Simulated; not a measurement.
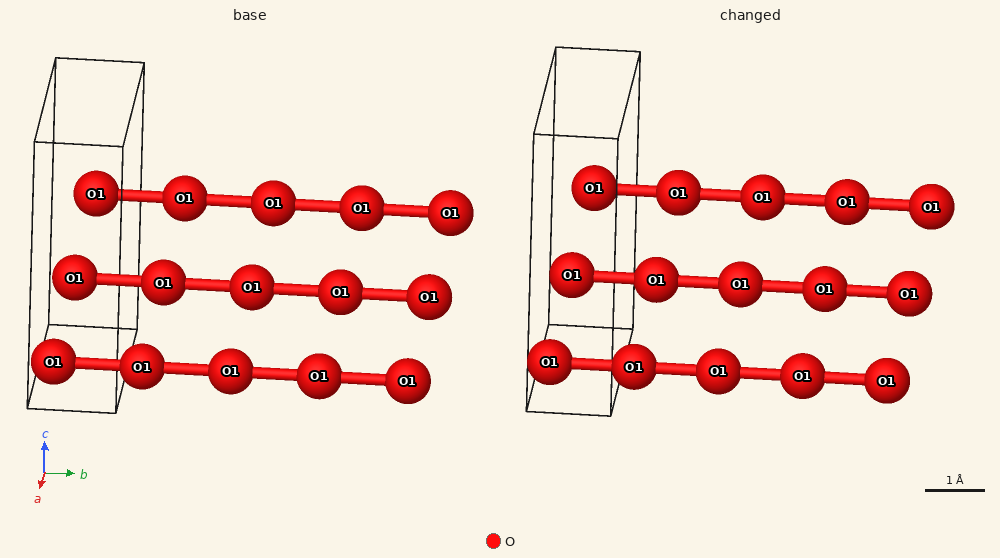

Left: a symmetric starting cell of O. Right: the same structure after one change, at the same scale. A ball-and-stick model of the cell of the calculation, repeated 2 × 5 × 1 with one cell outlined, seen from a free direction.

All numbers below come from DFT PBEsol, scalar-relativistic, plane waves, PAW. (plane-wave cutoff 420 eV; k-point mesh 14 × 26 × 10; occupations gaussian; smearing width 0.1 eV; no spin polarisation)

> What was changed?

The cell is strained by +4.5 % along [3 0 2], +3.9 % along [3 0 −2], −4.8 % along b (volume +3.4 %), the atoms keeping their fractional coordinates. No relaxation follows. The starting cell wasn't computed here and needn't be at equilibrium, so the pressure needn't be due to the change alone.

> What does the change do?

The pressure is 6.1 GPa (not all of it need come from the change, since the unchanged cell can be under pressure at this level too). The principal stresses (compression positive) are 18.2 GPa along b and none across it. All forces vanish by symmetry. Some distances before and after: O–O 1.520 → 1.447 Å. The space group stays P2/m (No. 10).

Cost: the PBEsol single point behind this took 19 s of wall time on one thread (processor not recorded). Launch command: `dft run input.yaml --threads 1 --pin off --max-ram 1331MiB --backend cpu --events-out ev --progress --plain --runs-dir out`. The program was a development build.
